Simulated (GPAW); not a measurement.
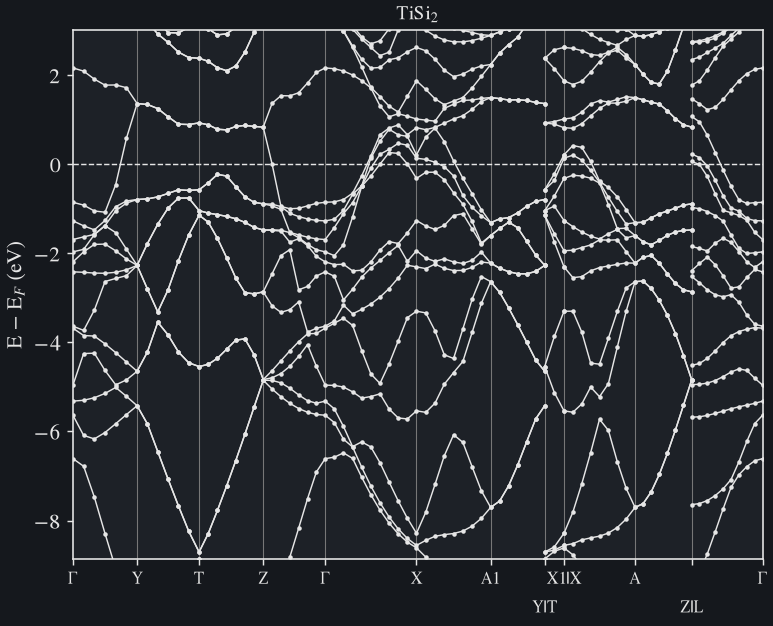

Band structure. Energies are counted from the Fermi level.

System: TiSi₂, space group Fddd (No. 70), 6 atoms in the primitive cell; a = 5.93 Å, b = 4.89 Å, c = 4.76 Å, α = 75.79°, β = 53.07°, γ = 51.14°.

Level of theory: PBEsol, PAW data sets generated in the run's folder for this functional, no spin polarisation, no spin-orbit coupling, 5×5×5 k mesh, 600 eV cutoff, Fermi-Dirac smearing of 0.05 eV; code GPAW 26.7.0.

> Does this material conduct, going by its bands?

A metal: 4 bands cross the Fermi level along this path.

> On which lines of the path do bands cross the Fermi level?

Bands cross the Fermi level on Γ–Y, Z–Γ, Γ–X, X–A1, T–X1, X–A and L–Γ, and not on Y–T, T–Z, A1–Y and A–Z.

> Which levels at X lie nearest to the Fermi level?

At X the nearest levels lie 0.32 eV below and 0.13 eV above the Fermi level.

The k mesh is thin for a metal, so its Fermi level is uncertain. The cell is a database's computed one. Bands are joined in order of energy, so crossings between the computed points show as kinks or gaps. In reduced coordinates of the cell that was run, Y is (0.5, 0, 0.5), T is (1, 0.5, 0.5), Z is (0.5, 0.5, 0), X is (0, 0.413, 0.413), A1 is (0.5, 0.244, 0.744), X1 is (1, 0.587, 0.587), A is (0.5, 0.756, 0.256) and L is (0.5, 0.5, 0.5).

Time and hardware: the PBEsol band structure behind this (6 atoms in its input) needed 4.8 min (wall time) on one thread of Arm Neoverse V2. The host was shared with other jobs.
